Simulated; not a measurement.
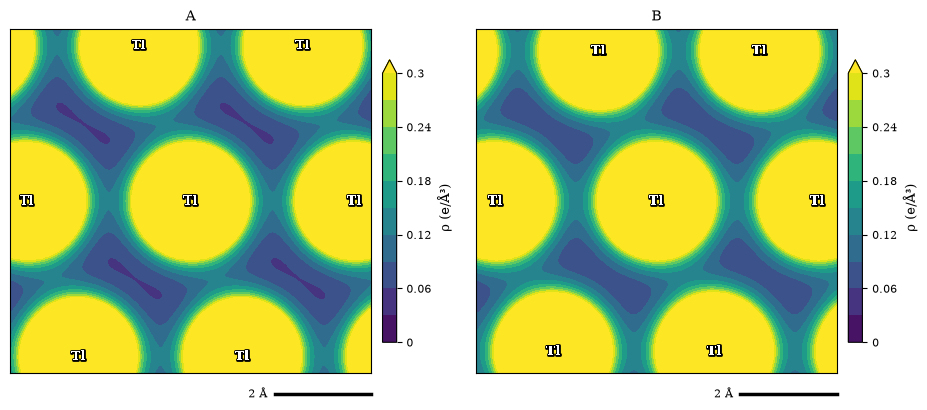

Tl. The valence pseudo-density of two cells that differ in size and shape, on the (100) plane of each (indices in the axes of the calculation cell), at one length scale and on one colour scale: A has 29.8 Å³ an atom and B 28.4.

Space group I4/mmm; computed without spin polarisation.

All numbers below come from an electronic-structure code, DFT r2SCAN, scalar-relativistic, plane waves, PAW.

The density is the valence pseudo-density of a PAW calculation; it isn't the true density close to the nuclei.

### What changes from the larger cell to the smaller?

From the larger cell to the smaller, the shortest Tl–Tl contact goes from 3.38 to 3.33 Å, and the density at its midpoint from 0.12 to 0.14 e/Å³; the pressure goes from 0.2 to 2.1 GPa.

Time and hardware: of two timed runs behind this (r2SCAN single point), the shorter needed 26 s of wall time and the longer 30 s, on one thread of Arm Neoverse V1. The hosts were shared, and the program was a development build.
